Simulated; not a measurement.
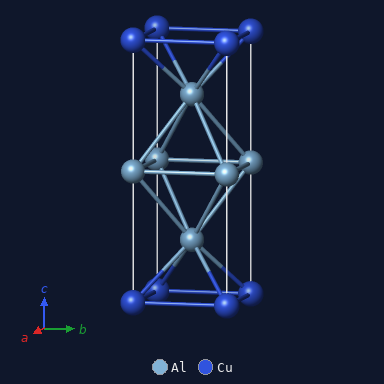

System: Al₃Cu, space group P4/mmm (No. 123). The picture shows the cell.

Starting cell:
```yaml
crystal:
  lattice:
    - [2.80298, 0.00000, 0.00000]
    - [0.00000, 2.80298, 0.00000]
    - [0.00000, 0.00000, 7.67580]
  atoms:
    - { symbol: Al, position: [0.00000, 0.00000, 0.50000] }
    - { symbol: Al, position: [0.50000, 0.50000, 0.22278] }
    - { symbol: Al, position: [0.50000, 0.50000, 0.77722] }
    - { symbol: Cu, position: [0.00000, 0.00000, 0.00000] }
```

Input of one of the runs behind the figure:
```
crystal:
  lattice:
    - [2.8029787992, 0.0, 0.0]
    - [0.0, 2.8029787992, 0.0]
    - [0.0, 0.0, 7.6757986713]
  atoms:
    - { symbol: Al, position: [0.0, 0.0, 0.5] }
    - { symbol: Al, position: [0.5, 0.5, 0.2227835995] }
    - { symbol: Al, position: [0.5, 0.5, 0.7772164005] }
    - { symbol: Cu, position: [0.0, 0.0, 0.0] }
basis:
  ecutwfc: 420
kpoints:
  mp_grid: { grid: [18, 18, 8] }
hamiltonian:
  xc: pbe
scf:
  occupations: { method: gaussian, width: 0.1 }
output:
  forces: true
  stress: true
  eigenvalues: true
```

Command:
```bash
dft run input.yaml --threads 1 --pin off --max-ram 2560MiB --backend cpu --events-out ev --progress --plain --runs-dir out
```

Method: energy, stress and cell of a relaxed crystal along a series of strains, atoms and what the cell freedom names relaxed within the symmetry; stress is positive in compression; plane waves with PAW datasets, Γ-centred k mesh; energies extrapolated to zero smearing. Level: PBE, no spin polarisation.

- wave cutoff: 420 eV
- k mesh: 18×18×8
- occupations: Gaussian
- smearing width: 0.1 eV
- strain kind: uniaxial along c
- cell freedom: lengths a and b free, angles held

Predict the energy change and stress zz against strain. The strain takes the values −3, −2, −1, 0, 1, 2, 3 %.

The energy rises on both sides of the starting structure, which is therefore the lowest of these points. The energy change is 6.68 meV/atom at strain −3 % and 7.66 meV/atom at 3 %; the lowest computed point is at strain 0 % (0.00 meV/atom). The stress zz falls from 4.75 GPa at strain −3 % to −5.20 GPa at 3 %, and changes sign near 0 %. The solid is metallic at every point.

```tsv
strain (%)	energy change (meV/atom)	stress zz (GPa)
-3	6.68	4.75
-2	2.92	3.06
-1	0.73	1.55
0	0.00	-0.08
1	0.81	-1.87
2	3.42	-3.67
3	7.66	-5.20
```

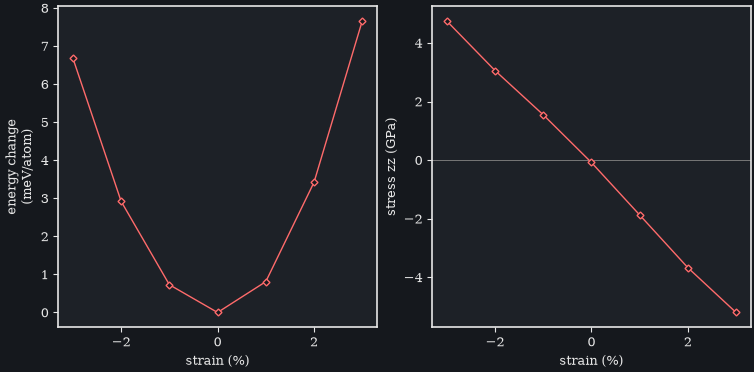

Wall time of the runs with 4 atoms in the input: PBE single point, 6.7 s; PBE cell relaxation (6 runs), 23 to 33 s each. They ran on one thread of Intel Xeon 6975P-C (Granite Rapids). This isn't a like-for-like benchmark. The hosts were shared with other jobs. The program was a development build.
